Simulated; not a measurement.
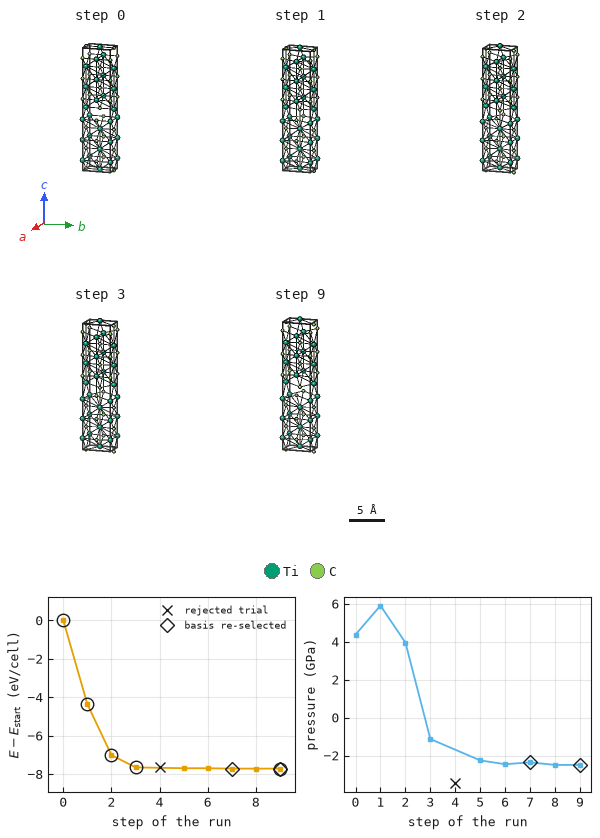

Frames of a relaxation of an interface cell of composition TiC, marked on the history of the run. The picture is a ball-and-stick view of the cell of the calculation (origin shifted), seen slightly off an axis.

Case: antiphase boundary on (1 1 0), species swapped.

All numbers below come from an electronic-structure code, DFT PBE, scalar-relativistic, plane waves, PAW.

The input:
```yaml
crystal:
  lattice:
    - [3.0637674448, 0.0, 0.0]
    - [0.0, 4.3328214725, 0.0]
    - [0.0, 0.0, 18.3826046691]
  atoms:
    - { symbol: Ti, position: [0.0, 0.0, 0.0] }
    - { symbol: Ti, position: [0.5, 0.5, 0.0833333333] }
    - { symbol: C, position: [0.0, 0.5, 0.0] }
    - { symbol: C, position: [0.5, 0.0, 0.0833333333] }
    - { symbol: Ti, position: [1.0, 0.0, 0.1666666667] }
    - { symbol: Ti, position: [0.5, 0.5, 0.25] }
    - { symbol: C, position: [1.0, 0.5, 0.1666666667] }
    - { symbol: C, position: [0.5, 0.0, 0.25] }
    - { symbol: Ti, position: [1.0, 0.0, 0.3333333333] }
    - { symbol: Ti, position: [0.5, 0.5, 0.4166666667] }
    - { symbol: C, position: [1.0, 0.5, 0.3333333333] }
    - { symbol: C, position: [0.5, 0.0, 0.4166666667] }
    - { symbol: C, position: [1.0, 0.0, 0.5] }
    - { symbol: C, position: [0.5, 0.5, 0.5833333333] }
    - { symbol: Ti, position: [1.0, 0.5, 0.5] }
    - { symbol: Ti, position: [0.5, 0.0, 0.5833333333] }
    - { symbol: C, position: [1.0, 0.0, 0.6666666667] }
    - { symbol: C, position: [0.5, 0.5, 0.75] }
    - { symbol: Ti, position: [1.0, 0.5, 0.6666666667] }
    - { symbol: Ti, position: [0.5, 0.0, 0.75] }
    - { symbol: C, position: [1.0, 0.0, 0.8333333333] }
    - { symbol: C, position: [0.5, 0.5, 0.9166666667] }
    - { symbol: Ti, position: [1.0, 0.5, 0.8333333333] }
    - { symbol: Ti, position: [0.5, 0.0, 0.9166666667] }
basis:
  ecutwfc: 420
kpoints:
  mp_grid: { grid: [12, 8, 2] }
hamiltonian:
  xc: pbe
scf:
  occupations: { method: gaussian, width: 0.1 }
output:
  forces: true
  stress: true
  eigenvalues: true
  populations: true
  write_density: true
  write_potential: true
  elf: true
  volumetric_format: npy
relax:
  adjacent_minimum: "off"
  f_tol: 0.02
  max_steps: 45
  cell: { fix: [a, b, alpha, beta, gamma], stress_tol: 0.1 }
```

Run as
```bash
dft run input.yaml --threads 2 --pin off --max-ram 5120MiB --backend cpu --events-out ev --progress --plain --runs-dir out
```

### Describe the path.

The largest moves relative to the cell, 0.34 Å, are those of C3, C12, C13 and C22. C3 goes along −c. By element the largest moves are C 0.34 Å, Ti 0.32 Å. The volume changes by +3.8 %, with a unchanged at 3.064 Å, b unchanged at 4.333 Å, c 18.383 → 19.087 Å (+3.8 %). Among the contacts that change: Ti10–Ti15 2.166 → 2.703 Å, C13–Ti16 2.166 → 2.603 Å, C12–C13 2.166 → 1.782 Å, C14–Ti15 2.166 → 2.018 Å. Bond angles that change, for instance: Ti24–C22–Ti24 180.0° → 146.2°, Ti23–C22–Ti23 90.0° → 72.1°, Ti23–C22–Ti24 90.0° → 76.4°. The energy falls by 7.711 eV per cell of the calculation in 6 accepted moves (9 points after the start). The largest force component goes from 7.7 to 0.0026 eV/Å. Pressure: 4.38 GPa at the start and −2.49 GPa at the end. The line search rejected the trial step at point 4 of the run, counted from 0. The SCF was repeated twice at an unchanged geometry on a basis and grid sized afresh for the cell, which shifted the energy by 20.5 meV per cell of the calculation at most. Cost: 14 min on 2 threads of Arm Neoverse V2, with other jobs on the host, peak memory 1.7 GiB. Energy changes below include the shifts from bases selected anew. From step 0 to 1: Ti atoms move most (0.14 Å), volume −1.3 %, energy −4.361 eV per cell of the calculation. From step 1 to 2: C atoms move most (0.19 Å), volume +0.6 %, energy −2.647 eV per cell of the calculation. From step 2 to 3: Ti atoms move most (0.17 Å), volume +3.3 %, energy −0.639 eV per cell of the calculation. From step 3 to 9: Ti atoms move most (0.04 Å), volume +1.2 %, energy −63.6 meV per cell of the calculation.

| step | E − E(0), meV/atom | largest force component, eV/Å | pressure, GPa | volume, Å³/atom | note |
| --- | --- | --- | --- | --- | --- |
| 0 | 0.00 | 7.7287 | 4.38 | 10.168 |  |
| 1 | -181.72 | 4.0243 | 5.90 | 10.037 |  |
| 2 | -292.01 | 1.0673 | 3.96 | 10.095 |  |
| 3 | -318.63 | 0.3731 | -1.13 | 10.432 |  |
| 4 | -318.13 | 0.3957 | -3.47 | 10.634 | rejected |
| 5 | -320.40 | 0.0437 | -2.26 | 10.533 |  |
| 6 | -320.41 | 0.0056 | -2.46 | 10.549 |  |
| 7 | -321.27 | 0.0070 | -2.36 | 10.549 | same geometry, new basis |
| 8 | -321.26 | 0.0026 | -2.49 | 10.557 |  |
| 9 | -321.27 | 0.0026 | -2.49 | 10.557 | same geometry, new basis |
